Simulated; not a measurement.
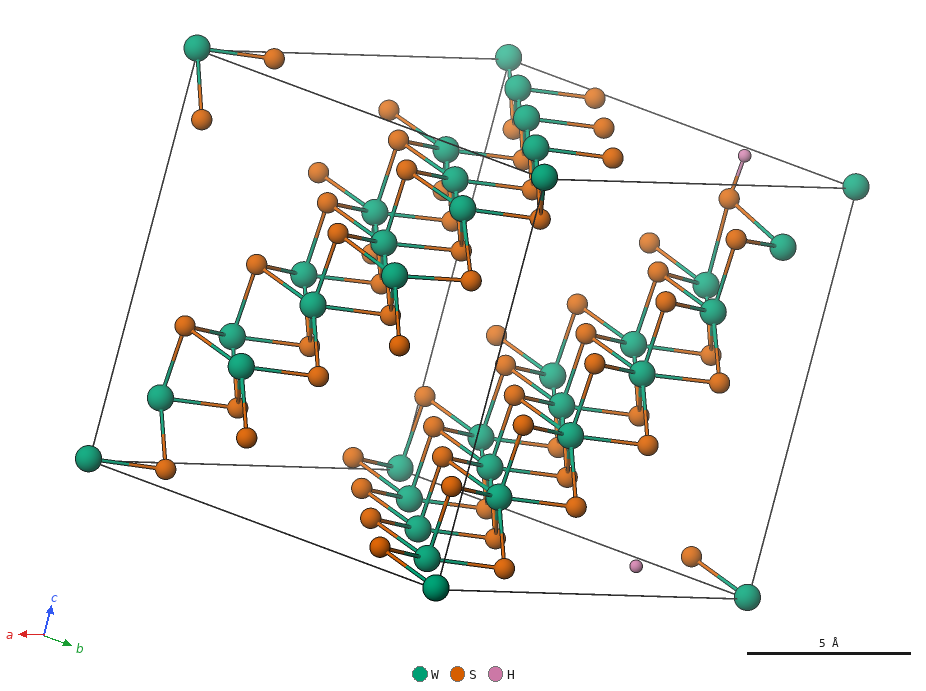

The crystal in a ball-and-stick representation, seen from a general direction. Atoms at the boundary of the simulation cell (the box) are drawn once for each face, edge or corner they touch. Cell: a = 12.276 Å, b = 12.276 Å, c = 13.461 Å, α = 100.03°, β = 108.53°, γ = 117.43°.

Caption:

Chemical formula HW24S48. Space group: Cm (No. 8). Lattice: base-centred monoclinic. There are 73 atoms in the cell: 1 H, 24 W, 48 S. Around each W lie six S in a distorted trigonal prismatic arrangement at about 2.4 to 2.9 Å. Each H atom is coordinated by one S at about 1.5 Å. Some metal-metal contacts may not be counted. With all contacts inside bonding distance counted, the coordination numbers are S 3 to 4 (mean 3.0). Some metal-metal contacts may not be counted. The contacts within bonding distance build HW24S48 layers parallel to (1-11).

The initial geometry was a structure listed in the Materials Project, repeated into a supercell with a point defect put in. The atoms were relaxed in a fixed cell with the program, DFT PBE, scalar-relativistic, plane waves, PAW.

Timing: the PBE relaxation behind this (73 atoms in its input) took 70 s on 4 threads of Intel Xeon at 2.8 GHz (Skylake/Cascade Lake), with a peak memory of 2.1 GiB. The host was shared with other jobs. The program was a development build.
